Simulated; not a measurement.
```
Se Cu Cr
1.0
     3.62632    0.00000    0.00000
    -1.81316    3.14048    0.00000
     0.00000    0.00000   19.10821
Se Cu Cr
6 3 3
Direct
  0.00000 0.00000 0.26100
  0.66667 0.33333 0.59433
  0.33333 0.66667 0.92767
  0.66667 0.33333 0.07233
  0.33333 0.66667 0.40567
  0.00000 0.00000 0.73900
  0.66667 0.33333 0.18933
  0.33333 0.66667 0.52267
  0.00000 0.00000 0.85600
  0.00000 0.00000 0.00000
  0.66667 0.33333 0.33333
  0.33333 0.66667 0.66667
```

Space group R3m; not relaxed (largest force 0.8 eV/Å); spin-polarised.

Level of theory: Kohn-Sham DFT of a periodic cell, PBEsol, built-in PAW.

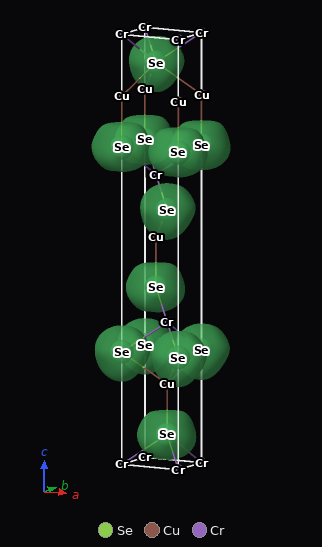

CrCuSe2. Isosurface of the ELF at 0.6 (green), seen at an oblique angle. Core shells and regions of very low density are left out. Sticks mark near contacts.

Core electrons are frozen (PAW), and the valence fields are smoothed inside the atomic spheres.

Describe the localisation domains.

At this value the surface marks out six regions wrapped around Se (the valence shell of each), counted in one cell of 12 atoms. Regions shared between cells count once. Along the contacts the grid gives the following. Cu–Se (2.24 Å): the ELF is about 0.50 at the midpoint. Cr–Se (2.51 Å): the ELF is about 0.55 at the midpoint.

Cost: the PBEsol single point behind this (4 atoms in its input) needed 76 s of wall time on 2 threads of AMD EPYC 7R43 (Zen 3), with a peak memory of 0.67 GiB. Command: `dft run input.yaml --threads 2 --pin off --max-ram 5632MiB --backend cpu --events-out ev --progress --plain --runs-dir out`. The host was shared with other jobs. The program was a development build.
